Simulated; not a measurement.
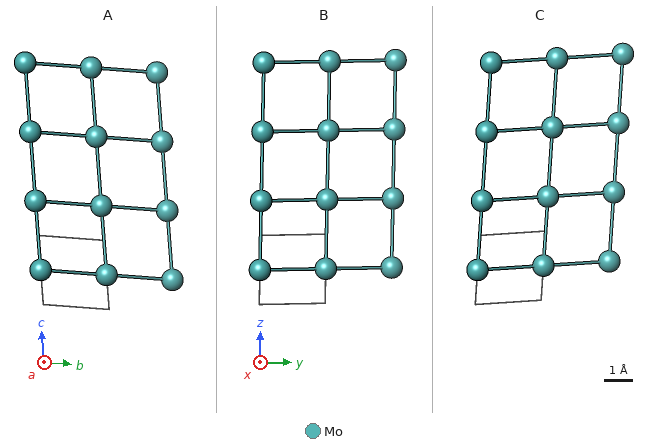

Frames of a one-coordinate scan of solid Mo (P6/mmm). x, y and z are the Cartesian axes of the input. The picture is a ball-and-stick view of the cell of the calculation, repeated 3 × 2 × 4 with one cell outlined, seen along the a axis.

Computed with an electronic-structure code, DFT PBEsol, scalar-relativistic, plane waves, PAW. Settings: plane-wave cutoff 420 eV; k-point mesh 24 × 24 × 24; occupations gaussian; smearing width 0.15 eV; no spin polarisation. Energies (free energies at the smearing named) are counted from the relaxed crystal.

Question: Which coordinate changes from frame to frame?

Answer: The cell is strained in shear in the yz plane, with the atoms kept at their fractional coordinates. In the frames the strain is −0.15 (A), 0.0375 (B), 0.1312 (C). Their energies are −105.0 meV/atom, −6.5 meV/atom, −80.3 meV/atom.

Time and hardware: 9 of the runs behind this (PBEsol single point) took 11 to 51 s of wall time each (median 38 s), on one thread of Arm Neoverse V1. The hosts were shared with other jobs. The program was a development build.
